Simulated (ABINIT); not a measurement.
# Co: geometry relaxation (part 1 of 4)

System: Co (2 atoms in the cell).
Method: Kohn-Sham DFT of a periodic cell, PBEsol, JTH PAW PBE v2.0, spin-polarised (ABINIT 10.8.3).

The structure derives from a Materials Project entry.

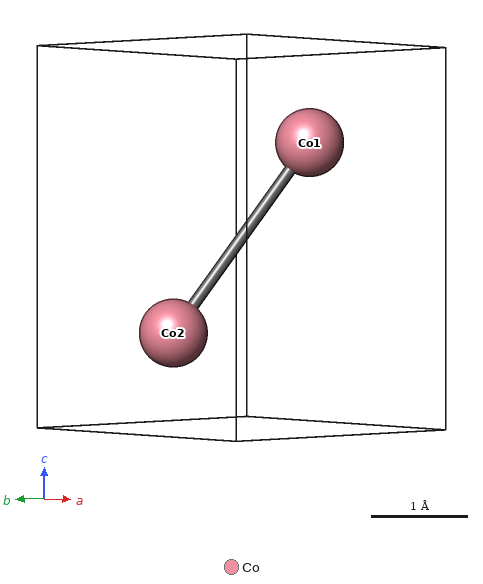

**Figure 1.** The starting structure (ball-and-stick view of the cell of the calculation, seen at an oblique angle; atoms are numbered from 1 in the order of the input). An atom can appear more than once, as a periodic image. Near neighbours in the periodic cell (some may lie outside the picture): Co has 12 Co at 2.47 Å.

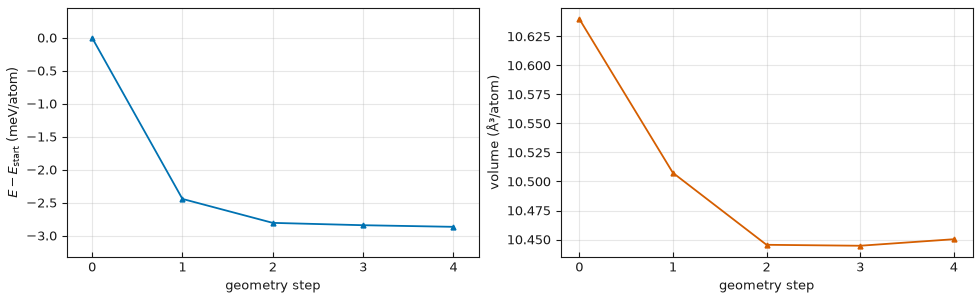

**Figure 2.** Progress of the relaxation, step by step (steps are counted from 0).

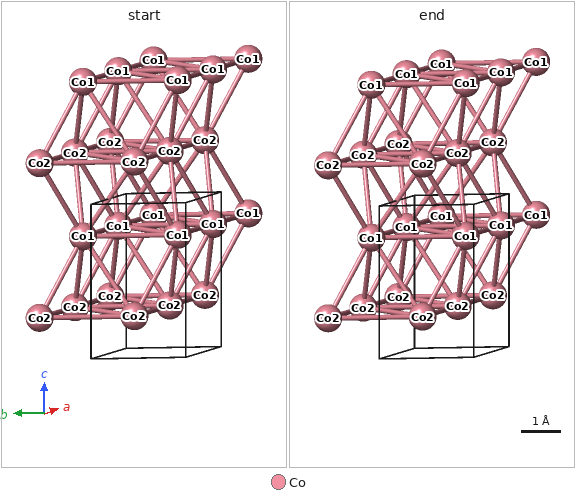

**Figure 3.** Before (left) and after (right) the relaxation, at one scale (ball-and-stick view of the cell of the calculation, repeated 3 × 2 × 2, seen at an oblique angle). The energy falls by 2.9 meV per atom in 4 geometry steps. All forces vanish by symmetry, so only the cell relaxes. No atom moves by more than 0.005 Å relative to the cell. The drawn cell changes as follows: a = b 2.472 → 2.463 Å (−0.3 %), c 4.021 → 3.977 Å (−1.1 %); the volume changes by −1.8 %. Distances before and after: Co1–Co2 2.466 → 2.445 Å, Co1–Co1 2.472 → 2.463 Å. The space group stays P6_3/mmc (No. 194). (Atoms are counted from 1 in the order of the input.)

The input and output of the run follow.

Input file:
```
pp_dirpath "./"
pseudos "Co.GGA_PBE-JTH.xml"

acell 3*1.0
rprim
     4.6714027971     0.0000000000     0.0000000000
    -2.3357013986     4.0455534936     0.0000000000
     0.0000000000     0.0000000000     7.5988610189
ntypat 1
znucl 27
natom 2
typat 1 1
xcart
     1.2359999517     0.7136049047     3.0158580600
    -0.0000000001     1.4272098096     1.0052860200 Angstrom
chkprim 0
chksymtnons 0
tolsym 1.0e-6

ecut 26.0
pawecutdg 48.0
pawxcdev 0

kptopt 1
ngkpt 10 10 6
nshiftk 1
shiftk 0.0 0.0 0.0

ixc -116133

nband 22
occopt 3
tsmear 0.00183747

nsppol 2
spinat
     0.0000000000     0.0000000000     2.0000000000
     0.0000000000     0.0000000000     2.0000000000

nstep 100
tolvrs 1.0e-9

iomode 3
prtwf 0
prtden 0
prteig 0
prtebands 0
enunit 1

ionmov 2
ntime 60
tolmxf 0.0005
optcell 2
dilatmx 1.08
ecutsm 0.5
```

Command:
```bash
mpirun --bind-to none -np 4 abinit run.abi > log 2>&1
```

The program's output:
```
.Version 10.8.3 of ABINIT
 Symmetries : space group P6_3/m m c (#194); Bravais hP (primitive hexag.)
================================================================================
 Values of the parameters that define the memory need of the present run
     intxc =       0    ionmov =       2      iscf =      17    lmnmax =      18
     lnmax =       6     mgfft =      40  mpssoang =       3    mqgrid =    3001
     natom =       2  nloc_mem =       2    nspden =       2   nspinor =       1
    nsppol =       2      nsym =      24    n1xccc =       1    ntypat =       1
    occopt =       3   xclevel =       2
       mpw =        1162          nfft =       23040          nkpt =          56
Pmy_natom=         1
 PAW method is used; the additional fine FFT grid is defined by:
   mgfftf=        54    nfftf =     55296
================================================================================
================================================================================

--------------------------------------------------------------------------------
------------- Echo of variables that govern the present computation ------------
--------------------------------------------------------------------------------
 -outvars: echo values of preprocessed input variables --------
            acell      1.0000000000E+00  1.0000000000E+00  1.0000000000E+00 Bohr
              amu      5.89332000E+01
          chkprim           0
      chksymtnons           0
          dilatmx      1.08000000E+00
             ecut      2.60000000E+01 Hartree
           ecutsm      5.00000000E-01 Hartree
           enunit           1
           ionmov           2
                       outvar_i_n : Printing only first  50 k-points.
              ixc     -116133
                       outvar_i_n : Printing only first  50 k-points.
         kptrlatt       10    0    0      0   10    0      0    0    6
          kptrlen      4.55931661E+01
            natom           2
            nband          22
            ngfft          24      24      40
          ngfftdg          32      32      54
             nkpt          56
           nspden           2
           nsppol           2
            nstep         100
             nsym          24
            ntime          60
           ntypat           1
                       prtocc : prtvol=0, do not print more k-points.
                       1.000000  1.000000  1.000000  1.000000  1.000000  1.000000
                       1.000000  1.000000  1.000000  1.000000  1.000000  1.000000
                       1.000000  1.000000  1.000000  1.000000  1.000000  0.000000
                       0.000000  0.000000  0.000000  0.000000
                       1.000000  1.000000  1.000000  1.000000  1.000000  1.000000
                       1.000000  1.000000  1.000000  1.000000  1.000000  1.000000
                       1.000000  1.000000  1.000000  1.000000  1.000000  0.000000
                       0.000000  0.000000  0.000000  0.000000
                       1.000000  1.000000  1.000000  1.000000  1.000000  1.000000
                       1.000000  1.000000  1.000000  1.000000  1.000000  1.000000
                       1.000000  1.000000  1.000000  1.000000  1.000000  0.000000
                       0.000000  0.000000  0.000000  0.000000
                       1.000000  1.000000  1.000000  1.000000  1.000000  1.000000
                       1.000000  1.000000  1.000000  1.000000  1.000000  1.000000
                       1.000000  1.000000  1.000000  1.000000  1.000000  0.000000
                       0.000000  0.000000  0.000000  0.000000
                       1.000000  1.000000  1.000000  1.000000  1.000000  1.000000
                       1.000000  1.000000  1.000000  1.000000  1.000000  1.000000
                       1.000000  1.000000  1.000000  1.000000  1.000000  0.000000
                       0.000000  0.000000  0.000000  0.000000
                       1.000000  1.000000  1.000000  1.000000  1.000000  1.000000
                       1.000000  1.000000  1.000000  1.000000  1.000000  1.000000
                       1.000000  1.000000  1.000000  1.000000  1.000000  0.000000
                       0.000000  0.000000  0.000000  0.000000
                       1.000000  1.000000  1.000000  1.000000  1.000000  1.000000
                       1.000000  1.000000  1.000000  1.000000  1.000000  1.000000
                       1.000000  1.000000  1.000000  1.000000  1.000000  0.000000
                       0.000000  0.000000  0.000000  0.000000
                       1.000000  1.000000  1.000000  1.000000  1.000000  1.000000
                       1.000000  1.000000  1.000000  1.000000  1.000000  1.000000
                       1.000000  1.000000  1.000000  1.000000  1.000000  0.000000
                       0.000000  0.000000  0.000000  0.000000
                       1.000000  1.000000  1.000000  1.000000  1.000000  1.000000
                       1.000000  1.000000  1.000000  1.000000  1.000000  1.000000
                       1.000000  1.000000  1.000000  1.000000  1.000000  0.000000
                       0.000000  0.000000  0.000000  0.000000
                       1.000000  1.000000  1.000000  1.000000  1.000000  1.000000
                       1.000000  1.000000  1.000000  1.000000  1.000000  1.000000
                       1.000000  1.000000  1.000000  1.000000  1.000000  0.000000
                       0.000000  0.000000  0.000000  0.000000
                       1.000000  1.000000  1.000000  1.000000  1.000000  1.000000
                       1.000000  1.000000  1.000000  1.000000  1.000000  1.000000
                       1.000000  1.000000  1.000000  1.000000  1.000000  0.000000
                       0.000000  0.000000  0.000000  0.000000
                       1.000000  1.000000  1.000000  1.000000  1.000000  1.000000
                       1.000000  1.000000  1.000000  1.000000  1.000000  1.000000
                       1.000000  1.000000  1.000000  1.000000  1.000000  0.000000
                       0.000000  0.000000  0.000000  0.000000
                       1.000000  1.000000  1.000000  1.000000  1.000000  1.000000
                       1.000000  1.000000  1.000000  1.000000  1.000000  1.000000
                       1.000000  1.000000  1.000000  1.000000  1.000000  0.000000
                       0.000000  0.000000  0.000000  0.000000
                       1.000000  1.000000  1.000000  1.000000  1.000000  1.000000
                       1.000000  1.000000  1.000000  1.000000  1.000000  1.000000
                       1.000000  1.000000  1.000000  1.000000  1.000000  0.000000
                       0.000000  0.000000  0.000000  0.000000
                       1.000000  1.000000  1.000000  1.000000  1.000000  1.000000
                       1.000000  1.000000  1.000000  1.000000  1.000000  1.000000
                       1.000000  1.000000  1.000000  1.000000  1.000000  0.000000
                       0.000000  0.000000  0.000000  0.000000
                       1.000000  1.000000  1.000000  1.000000  1.000000  1.000000
                       1.000000  1.000000  1.000000  1.000000  1.000000  1.000000
                       1.000000  1.000000  1.000000  1.000000  1.000000  0.000000
                       0.000000  0.000000  0.000000  0.000000
                       1.000000  1.000000  1.000000  1.000000  1.000000  1.000000
                       1.000000  1.000000  1.000000  1.000000  1.000000  1.000000
                       1.000000  1.000000  1.000000  1.000000  1.000000  0.000000
                       0.000000  0.000000  0.000000  0.000000
                       1.000000  1.000000  1.000000  1.000000  1.000000  1.000000
                       1.000000  1.000000  1.000000  1.000000  1.000000  1.000000
                       1.000000  1.000000  1.000000  1.000000  1.000000  0.000000
                       0.000000  0.000000  0.000000  0.000000
                       1.000000  1.000000  1.000000  1.000000  1.000000  1.000000
                       1.000000  1.000000  1.000000  1.000000  1.000000  1.000000
                       1.000000  1.000000  1.000000  1.000000  1.000000  0.000000
                       0.000000  0.000000  0.000000  0.000000
                       1.000000  1.000000  1.000000  1.000000  1.000000  1.000000
                       1.000000  1.000000  1.000000  1.000000  1.000000  1.000000
                       1.000000  1.000000  1.000000  1.000000  1.000000  0.000000
                       0.000000  0.000000  0.000000  0.000000
                       1.000000  1.000000  1.000000  1.000000  1.000000  1.000000
                       1.000000  1.000000  1.000000  1.000000  1.000000  1.000000
                       1.000000  1.000000  1.000000  1.000000  1.000000  0.000000
                       0.000000  0.000000  0.000000  0.000000
                       1.000000  1.000000  1.000000  1.000000  1.000000  1.000000
                       1.000000  1.000000  1.000000  1.000000  1.000000  1.000000
                       1.000000  1.000000  1.000000  1.000000  1.000000  0.000000
                       0.000000  0.000000  0.000000  0.000000
                       1.000000  1.000000  1.000000  1.000000  1.000000  1.000000
                       1.000000  1.000000  1.000000  1.000000  1.000000  1.000000
                       1.000000  1.000000  1.000000  1.000000  1.000000  0.000000
                       0.000000  0.000000  0.000000  0.000000
                       1.000000  1.000000  1.000000  1.000000  1.000000  1.000000
                       1.000000  1.000000  1.000000  1.000000  1.000000  1.000000
                       1.000000  1.000000  1.000000  1.000000  1.000000  0.000000
                       0.000000  0.000000  0.000000  0.000000
                       1.000000  1.000000  1.000000  1.000000  1.000000  1.000000
                       1.000000  1.000000  1.000000  1.000000  1.000000  1.000000
                       1.000000  1.000000  1.000000  1.000000  1.000000  0.000000
                       0.000000  0.000000  0.000000  0.000000
                       1.000000  1.000000  1.000000  1.000000  1.000000  1.000000
                       1.000000  1.000000  1.000000  1.000000  1.000000  1.000000
                       1.000000  1.000000  1.000000  1.000000  1.000000  0.000000
                       0.000000  0.000000  0.000000  0.000000
                       1.000000  1.000000  1.000000  1.000000  1.000000  1.000000
                       1.000000  1.000000  1.000000  1.000000  1.000000  1.000000
                       1.000000  1.000000  1.000000  1.000000  1.000000  0.000000
                       0.000000  0.000000  0.000000  0.000000
                       1.000000  1.000000  1.000000  1.000000  1.000000  1.000000
                       1.000000  1.000000  1.000000  1.000000  1.000000  1.000000
                       1.000000  1.000000  1.000000  1.000000  1.000000  0.000000
                       0.000000  0.000000  0.000000  0.000000
                       1.000000  1.000000  1.000000  1.000000  1.000000  1.000000
                       1.000000  1.000000  1.000000  1.000000  1.000000  1.000000
                       1.000000  1.000000  1.000000  1.000000  1.000000  0.000000
                       0.000000  0.000000  0.000000  0.000000
                       1.000000  1.000000  1.000000  1.000000  1.000000  1.000000
                       1.000000  1.000000  1.000000  1.000000  1.000000  1.000000
                       1.000000  1.000000  1.000000  1.000000  1.000000  0.000000
                       0.000000  0.000000  0.000000  0.000000
                       1.000000  1.000000  1.000000  1.000000  1.000000  1.000000
                       1.000000  1.000000  1.000000  1.000000  1.000000  1.000000
                       1.000000  1.000000  1.000000  1.000000  1.000000  0.000000
                       0.000000  0.000000  0.000000  0.000000
                       1.000000  1.000000  1.000000  1.000000  1.000000  1.000000
                       1.000000  1.000000  1.000000  1.000000  1.000000  1.000000
                       1.000000  1.000000  1.000000  1.000000  1.000000  0.000000
                       0.000000  0.000000  0.000000  0.000000
                       1.000000  1.000000  1.000000  1.000000  1.000000  1.000000
                       1.000000  1.000000  1.000000  1.000000  1.000000  1.000000
                       1.000000  1.000000  1.000000  1.000000  1.000000  0.000000
                       0.000000  0.000000  0.000000  0.000000
                       1.000000  1.000000  1.000000  1.000000  1.000000  1.000000
                       1.000000  1.000000  1.000000  1.000000  1.000000  1.000000
                       1.000000  1.000000  1.000000  1.000000  1.000000  0.000000
                       0.000000  0.000000  0.000000  0.000000
                       1.000000  1.000000  1.000000  1.000000  1.000000  1.000000
                       1.000000  1.000000  1.000000  1.000000  1.000000  1.000000
                       1.000000  1.000000  1.000000  1.000000  1.000000  0.000000
                       0.000000  0.000000  0.000000  0.000000
                       1.000000  1.000000  1.000000  1.000000  1.000000  1.000000
                       1.000000  1.000000  1.000000  1.000000  1.000000  1.000000
                       1.000000  1.000000  1.000000  1.000000  1.000000  0.000000
                       0.000000  0.000000  0.000000  0.000000
                       1.000000  1.000000  1.000000  1.000000  1.000000  1.000000
                       1.000000  1.000000  1.000000  1.000000  1.000000  1.000000
                       1.000000  1.000000  1.000000  1.000000  1.000000  0.000000
                       0.000000  0.000000  0.000000  0.000000
                       1.000000  1.000000  1.000000  1.000000  1.000000  1.000000
                       1.000000  1.000000  1.000000  1.000000  1.000000  1.000000
                       1.000000  1.000000  1.000000  1.000000  1.000000  0.000000
                       0.000000  0.000000  0.000000  0.000000
                       1.000000  1.000000  1.000000  1.000000  1.000000  1.000000
                       1.000000  1.000000  1.000000  1.000000  1.000000  1.000000
                       1.000000  1.000000  1.000000  1.000000  1.000000  0.000000
                       0.000000  0.000000  0.000000  0.000000
                       1.000000  1.000000  1.000000  1.000000  1.000000  1.000000
                       1.000000  1.000000  1.000000  1.000000  1.000000  1.000000
                       1.000000  1.000000  1.000000  1.000000  1.000000  0.000000
                       0.000000  0.000000  0.000000  0.000000
                       1.000000  1.000000  1.000000  1.000000  1.000000  1.000000
                       1.000000  1.000000  1.000000  1.000000  1.000000  1.000000
                       1.000000  1.000000  1.000000  1.000000  1.000000  0.000000
                       0.000000  0.000000  0.000000  0.000000
                       1.000000  1.000000  1.000000  1.000000  1.000000  1.000000
                       1.000000  1.000000  1.000000  1.000000  1.000000  1.000000
                       1.000000  1.000000  1.000000  1.000000  1.000000  0.000000
                       0.000000  0.000000  0.000000  0.000000
                       1.000000  1.000000  1.000000  1.000000  1.000000  1.000000
                       1.000000  1.000000  1.000000  1.000000  1.000000  1.000000
                       1.000000  1.000000  1.000000  1.000000  1.000000  0.000000
                       0.000000  0.000000  0.000000  0.000000
                       1.000000  1.000000  1.000000  1.000000  1.000000  1.000000
                       1.000000  1.000000  1.000000  1.000000  1.000000  1.000000
                       1.000000  1.000000  1.000000  1.000000  1.000000  0.000000
                       0.000000  0.000000  0.000000  0.000000
                       1.000000  1.000000  1.000000  1.000000  1.000000  1.000000
                       1.000000  1.000000  1.000000  1.000000  1.000000  1.000000
                       1.000000  1.000000  1.000000  1.000000  1.000000  0.000000
                       0.000000  0.000000  0.000000  0.000000
                       1.000000  1.000000  1.000000  1.000000  1.000000  1.000000
                       1.000000  1.000000  1.000000  1.000000  1.000000  1.000000
                       1.000000  1.000000  1.000000  1.000000  1.000000  0.000000
                       0.000000  0.000000  0.000000  0.000000
                       1.000000  1.000000  1.000000  1.000000  1.000000  1.000000
                       1.000000  1.000000  1.000000  1.000000  1.000000  1.000000
                       1.000000  1.000000  1.000000  1.000000  1.000000  0.000000
                       0.000000  0.000000  0.000000  0.000000
                       1.000000  1.000000  1.000000  1.000000  1.000000  1.000000
                       1.000000  1.000000  1.000000  1.000000  1.000000  1.000000
                       1.000000  1.000000  1.000000  1.000000  1.000000  0.000000
                       0.000000  0.000000  0.000000  0.000000
                       1.000000  1.000000  1.000000  1.000000  1.000000  1.000000
```

A run of the PBEsol cell relaxation behind this (2 atoms in its input) took 1.8 min on 4 MPI ranks of Arm Neoverse V2. The host was shared with other jobs, which can slow a run.
